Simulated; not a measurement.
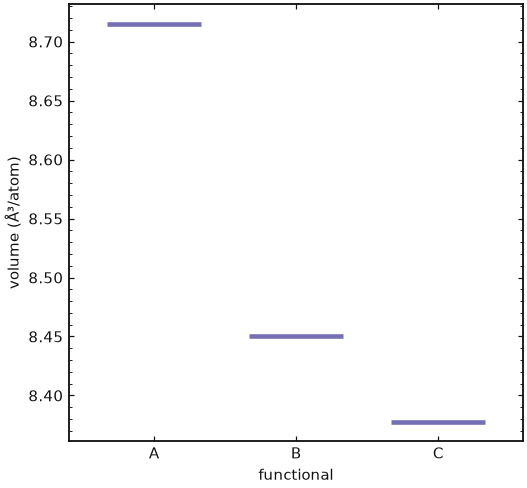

The plot gives the computed volume by functional for BeCo, space group Pm-3m (No. 221). The labels are replaced by letters. In alphabetical order the cases are: PBE; PBE+D3(BJ); PBEsol.

Starting cell:
```cif
data_structure
_symmetry_space_group_name_H-M 'P 1'
_symmetry_Int_Tables_number 1
_cell_length_a 2.6060
_cell_length_b 2.6060
_cell_length_c 2.6060
_cell_angle_alpha 90.000
_cell_angle_beta 90.000
_cell_angle_gamma 90.000
_cell_volume 17.70
loop_
_atom_site_label
_atom_site_type_symbol
_atom_site_fract_x
_atom_site_fract_y
_atom_site_fract_z
_atom_site_occupancy
Be1 Be 0.00000 0.00000 0.00000 1
Co1 Co 0.50000 0.50000 0.50000 1
```

Calculation: volume and cell lengths of one structure relaxed by several density functionals; plane waves with PAW datasets, Γ-centred k mesh. All runs: collinear spin. The state reached is ferromagnetic.

```tsv
setting	value
occupations	Gaussian
smearing width	0.1 eV
```

The space group named is that of the starting cell.

Question: Which letter stands for which functional?

Answer: A: PBE (8.72 Å³/atom); B: PBEsol (8.45 Å³/atom); C: PBE+D3(BJ) (8.38 Å³/atom).

Wall time of the runs with 2 atoms in the input, where recorded: PBE cell relaxation, 33 s; PBEsol cell relaxation, 39 s; PBE+D3(BJ) cell relaxation, 40 s. They ran on one thread of Arm Neoverse V1. This isn't a like-for-like benchmark. The hosts were shared, so the times are rough. The program was a development build.
